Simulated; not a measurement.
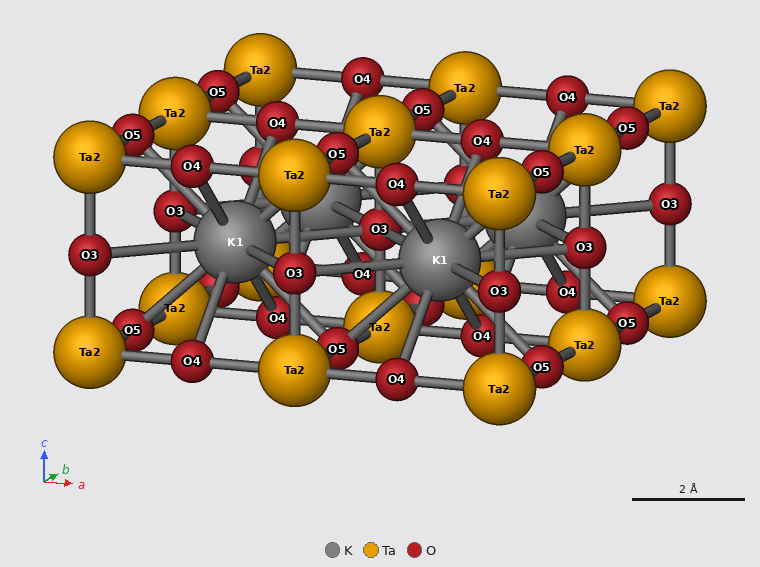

The input geometry of the first run (ball-and-stick view of the cell of the calculation, set on other vectors, repeated 2 × 2 × 1, seen slightly off an axis; atoms are numbered from 1 in the order of the input). An atom can appear more than once, as a periodic image.

## Two runs on KTaO3

System: KTaO3 (P4/mmm, 5 atoms in the cell).
Method of the first run: DFT PBE, scalar-relativistic, plane waves, PAW, no spin polarisation.

The structure derives from an entry of the Crystallography Open Database. Text and figures count atoms from 1; the logs count them from 0 in places.

### Input, the first run
```yaml
crystal:
  lattice:
    - [3.58947, 0.0, 0.0]
    - [0.0, 3.9883, 0.0]
    - [0.0, 0.0, 3.9883]
  atoms:
    - { symbol: K, position: [0.5, 0.5, 0.5] }
    - { symbol: Ta, position: [0.0, 0.0, 0.0] }
    - { symbol: O, position: [0.5, 0.0, 0.0] }
    - { symbol: O, position: [0.0, 0.5, 0.0] }
    - { symbol: O, position: [0.0, 0.0, 0.5] }
basis:
  ecutwfc: 420
kpoints:
  mp_grid: { grid: [8, 8, 8] }
hamiltonian:
  xc: pbe
scf:
  occupations: { method: gaussian, width: 0.05 }
output:
  forces: true
  stress: true
  eigenvalues: true
```

Command:
```bash
dft run input.yaml --threads 1 --pin off --max-ram 2560MiB --backend cpu --events-out ev --progress --plain --runs-dir out
```

Hardware: 1 thread of Arm Neoverse V1, 24 GiB of memory available, shared host.

### Output, shortened to warnings, some set-up lines, iterations and results (the first run)
```
Basis set: ecut = 420 eV, 1083 PW (Γ), exchange–correlation on 48×54×54 points (8 copies of the dense FFT grid, shifted against one another)
Symmetry: 16 space group operations
k-points: 75 of 512
Initial density: superposition of atomic densities (neutral atoms: chi_scale 0, normalization atom), corrected by the library's trained network
[...]
SCF iter   1: F=—  HF=-13176.660260 eV  |F-HF|=—  |Δ(HF+E_count)|=         —  Δρ=2.37e-3  dr2=1.34e-3  ethr=1.77e-3  ⟨swp⟩=6.5  Hψ=9352  notcnv=0
SCF iter   2: F=—  HF=-13176.660360 eV  |F-HF|=—  |Δ(HF+E_count)|=   9.92e-5  Δρ=1.10e-3  dr2=2.01e-4  ethr=3.35e-6  ⟨swp⟩=2.0  Hψ=3895  notcnv=0  defer=1
SCF iter   3: F=—  HF=-13176.660492 eV  |F-HF|=—  |Δ(HF+E_count)|=   1.33e-4  Δρ=4.29e-4  dr2=4.12e-5  ethr=5.03e-7  ⟨swp⟩=2.1  Hψ=2875  notcnv=0
SCF iter   4: F=—  HF=-13176.659757 eV  |F-HF|=—  |Δ(HF+E_count)|=   7.35e-4  Δρ=7.04e-5  dr2=1.62e-6  ethr=1.03e-7  ⟨swp⟩=2.0  Hψ=3252  notcnv=0
SCF iter   5: F=—  HF=-13176.659758 eV  |F-HF|=—  |Δ(HF+E_count)|=   7.74e-7  Δρ=3.40e-5  dr2=3.36e-7  ethr=4.06e-9  ⟨swp⟩=2.0  Hψ=2827  notcnv=0
SCF iter   6: F=-13176.659758 eV  HF=-13176.659758 eV  |F-HF|=7.76e-9  |Δ(HF+E_count)|=   2.25e-7  Δρ=7.21e-6  dr2=2.71e-8  ethr=2.50e-10  ⟨swp⟩=6.0  Hψ=7631  notcnv=0
SCF 1 converged in 6 iterations: F = -13176.659758 eV  dr2 = 2.71e-8
SCF converged after 6 iterations
Free energy (F): -13176.659758 eV
Harris-Foulkes:  -13176.659758 eV  (|F-HF|=7.76e-9)
Internal energy: -13176.659758 eV  (E = F + TS)
E sigma→0 (E₀):  -13176.659758 eV
Fermi energy:    11.488397 eV
--- Per-component energies (eV) ---
  E_band       = -191.369776
  E_kinetic    = 1162.705771
  E_local      = -2109.660008  (includes V_loc(G=0)·N_el)
  E_nonlocal   = 173.913734
  E_hartree    = 746.313845
  E_xc         = -579.947828
  E_vxc        = -657.995883  (∫ρ·V_xc dr)
  E_paw        = -9656.184843  (= ΣΔE_a)
  E_vpaw       = -252.965748  (= ΣTr[D̂ρ^β])
  E_aug_tail   = 0.007706  (compensation charges beyond the density's cutoff)
  E_ewald      = -2913.808136
  E_smearing   = -0.000000  (= −TS)
  E_closure    = -0.000000  (closes the sum)
  Σ components = -13176.659758   (vs F -13176.659758, Δ=0.00e0)
--- Forces (eV/Å), atoms counted from 1 ---
  atom   1  K      0.00000000     0.00000000     0.00000000
  atom   2  Ta     0.00000000     0.00000000     0.00000000
  atom   3  O      0.00000000     0.00000000     0.00000000
  atom   4  O     -0.00000000    -0.00000000     0.00000000
  atom   5  O      0.00000000     0.00000000     0.00000000
  max |Σ_I F_I| component: 3.16e-30 eV/Å
--- Stress (GPa, compression-positive) ---
       85.325290       0.000000       0.000000
        0.000000      16.212222       0.000000
        0.000000       0.000000      16.212222
  P = ⅓ Tr σ = 39.2499 GPa (392.499 kbar)
```

The second run used a changed input.

### The two runs side by side

| quantity | the first run | the second run |
| --- | --- | --- |
| outcome | converged | converged |
| free energy per atom (eV) | −2635.3320 | −2635.5638 |
| gap on the mesh (eV) | 2.23 | 2.23 |
| pressure (GPa) | 39.25 | 18.73 |
| volume per atom (Å³) | 11.42 | 12.05 |
| largest force (eV/Å) | 0.000 | 0.000 |
| SCF iterations | 6 | 6 |
| irreducible k-points | 75 | 75 |
| plane waves at Γ | 1083 | 1173 |
| wall time (shared host) | 5.5 s | 6.5 s |

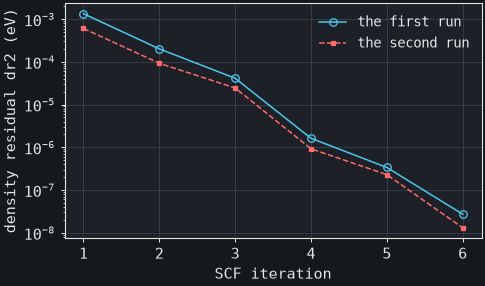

Convergence of the two runs: density residual dr2 against the SCF iteration. The first run takes 6 iterations in all, and the second run takes 6.

What was changed in the input?

The change (lines with − go, lines with + come):
```diff
-    - [3.58947, 0.0, 0.0]
+    - [3.788885, 0.0, 0.0]
```

With the same functional and potentials, the second run lies 231.8 meV per atom lower. The pressure goes from 39.25 to 18.73 GPa. The volume per atom goes from 11.42 to 12.05 Å³. The number of SCF iterations is the same. The plane waves at Γ go from 1083 to 1173.

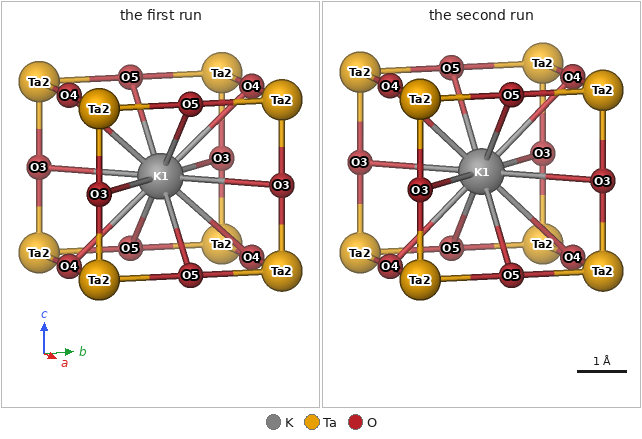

The two input geometries at one scale (ball-and-stick view of the cell of the calculation, set on other vectors, seen slightly off an axis). The atoms keep their places relative to the cell (all moves are under 0.005 Å). The volume changes by +5.6 %, with a = b stay at 3.988 Å, c 3.589 → 3.789 Å (+5.6 %). Among the contacts that change: Ta2–O3 1.795 → 1.894 Å, K1–O4 2.683 → 2.751 Å.

### Output, shortened to warnings, some set-up lines, iterations and results (the second run)
```
Basis set: ecut = 420 eV, 1173 PW (Γ), exchange–correlation on 54×54×54 points (8 copies of the dense FFT grid, shifted against one another)
Symmetry: 16 space group operations
k-points: 75 of 512
Initial density: superposition of atomic densities (neutral atoms: chi_scale 0, normalization atom), corrected by the library's trained network
[...]
SCF iter   1: F=—  HF=-13177.819689 eV  |F-HF|=—  |Δ(HF+E_count)|=         —  Δρ=1.29e-3  dr2=6.03e-4  ethr=1.77e-3  ⟨swp⟩=6.5  Hψ=9357  notcnv=0
SCF iter   2: F=—  HF=-13177.819916 eV  |F-HF|=—  |Δ(HF+E_count)|=   2.26e-4  Δρ=6.48e-4  dr2=9.25e-5  ethr=1.51e-6  ⟨swp⟩=2.0  Hψ=3978  notcnv=0
SCF iter   3: F=—  HF=-13177.818941 eV  |F-HF|=—  |Δ(HF+E_count)|=   9.75e-4  Δρ=3.06e-4  dr2=2.44e-5  ethr=2.31e-7  ⟨swp⟩=2.0  Hψ=2839  notcnv=0
SCF iter   4: F=—  HF=-13177.818983 eV  |F-HF|=—  |Δ(HF+E_count)|=   4.23e-5  Δρ=4.26e-5  dr2=9.20e-7  ethr=6.11e-8  ⟨swp⟩=2.0  Hψ=3139  notcnv=0
SCF iter   5: F=—  HF=-13177.818984 eV  |F-HF|=—  |Δ(HF+E_count)|=   3.33e-7  Δρ=2.65e-5  dr2=2.28e-7  ethr=2.30e-9  ⟨swp⟩=2.0  Hψ=2885  notcnv=0
SCF iter   6: F=-13177.818984 eV  HF=-13177.818984 eV  |F-HF|=4.56e-9  |Δ(HF+E_count)|=   1.97e-8  Δρ=4.88e-6  dr2=1.30e-8  ethr=2.50e-10  ⟨swp⟩=8.6  Hψ=7934  notcnv=0
SCF 1 converged in 6 iterations: F = -13177.818984 eV  dr2 = 1.30e-8
SCF converged after 6 iterations
Free energy (F): -13177.818984 eV
Harris-Foulkes:  -13177.818984 eV  (|F-HF|=4.56e-9)
Internal energy: -13177.818984 eV  (E = F + TS)
E sigma→0 (E₀):  -13177.818984 eV
Fermi energy:    10.670478 eV
--- Per-component energies (eV) ---
  E_band       = -222.994792
  E_kinetic    = 1153.651207
  E_local      = -2163.685401  (includes V_loc(G=0)·N_el)
  E_nonlocal   = 171.925888
  E_hartree    = 760.662064
  E_xc         = -577.929139
  E_vxc        = -655.313244  (∫ρ·V_xc dr)
  E_paw        = -9654.404949  (= ΣΔE_a)
  E_vpaw       = -250.902489  (= ΣTr[D̂ρ^β])
  E_aug_tail   = 0.007466  (compensation charges beyond the density's cutoff)
  E_ewald      = -2868.046119
  E_smearing   = -0.000000  (= −TS)
  E_closure    = -0.000000  (closes the sum)
  Σ components = -13177.818984   (vs F -13177.818984, Δ=0.00e0)
--- Forces (eV/Å), atoms counted from 1 ---
  atom   1  K      0.00000000     0.00000000     0.00000000
  atom   2  Ta     0.00000000     0.00000000     0.00000000
  atom   3  O     -0.00000000     0.00000000     0.00000000
  atom   4  O      0.00000000    -0.00000000     0.00000000
  atom   5  O      0.00000000     0.00000000     0.00000000
  max |Σ_I F_I| component: 3.16e-30 eV/Å
--- Stress (GPa, compression-positive) ---
       35.733843       0.000000       0.000000
        0.000000      10.222566       0.000000
        0.000000       0.000000      10.222566
  P = ⅓ Tr σ = 18.7263 GPa (187.263 kbar)
```

For both runs: Spin–orbit coupling is left out, which matters for Ta.
